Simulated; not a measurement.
System: substitution (removed Al, added Si) in AlAs.

Starting cell:
```
CELL_PARAMETERS angstrom
0.00000 2.86400 2.86400
2.86400 0.00000 2.86400
2.86400 2.86400 0.00000
ATOMIC_POSITIONS crystal
Al 0.00000 0.00000 0.00000
As 0.75000 0.75000 0.75000
```

Method: charge states of a point defect in a periodic supercell, each relaxed, energies over the elements' standard states with the Fermi level at the host's valence band top, point-charge and potential alignment terms added, no band filling term, levels over that top; plane waves with PAW datasets; energies extrapolated to zero smearing. Level: PBE, allowed.

host atoms in supercell 32; wave cutoff 420 eV; k mesh 2×2×2; occupations Gaussian; smearing width 0.01 eV; k shift (0.5, 0.5, 0.5) (mesh steps); start displacement 0 Å; defect kind substitution; removed element Al; added element Si; defect place (0, 0, 0) (fraction of the host cell vector); host gap 1.504 eV; static dielectric xx yy zz (11.56, 11.56, 11.56).

Describe the result: the formation energy of each charge state against the Fermi level.

Of the charges run, +1 is the lowest at every Fermi level in the gap, so no transition level between them lies inside it. Of the charges run, the lowest is +1 at the valence band top, +1 at mid-gap and +1 at the conduction band bottom, 1.50 eV higher. With the Fermi level at mid-gap the formation energy is 1.2 eV against the elements' standard states.

```
charge  formation energy with the Fermi level at the valence band top (eV)
    +1                                                                0.43
     0                                                                1.94
    -1                                                                3.71
```

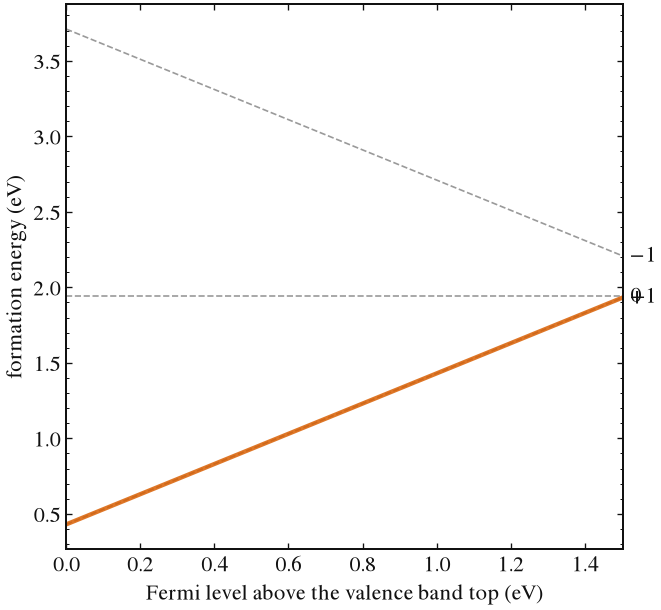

The thick line follows the lowest charge state; the axis spans the host's computed gap.

Note: a crossing between the sampled k points may be missed; charged cell in a neutralising background; coarse k mesh; fractional moment from partly filled bands; narrow smearing for a metal; potential alignment in doubt; small supercell; symmetry that the supercell leaves at the site kept.

Wall time of the runs with 32 atoms in the input: PBE single point, 13 s on 4 threads of Arm Neoverse V1; PBE relaxation (3 runs), 33 s to 1.9 min each on 4 threads (processor not recorded). Launch command: `dft run input.yaml --threads 4 --pin off --max-ram 6144MiB --backend cpu --events-out ev --progress --plain --runs-dir out`. The times give a sense of scale, and aren't a controlled comparison. Some machines were shared, and the program was a development build.
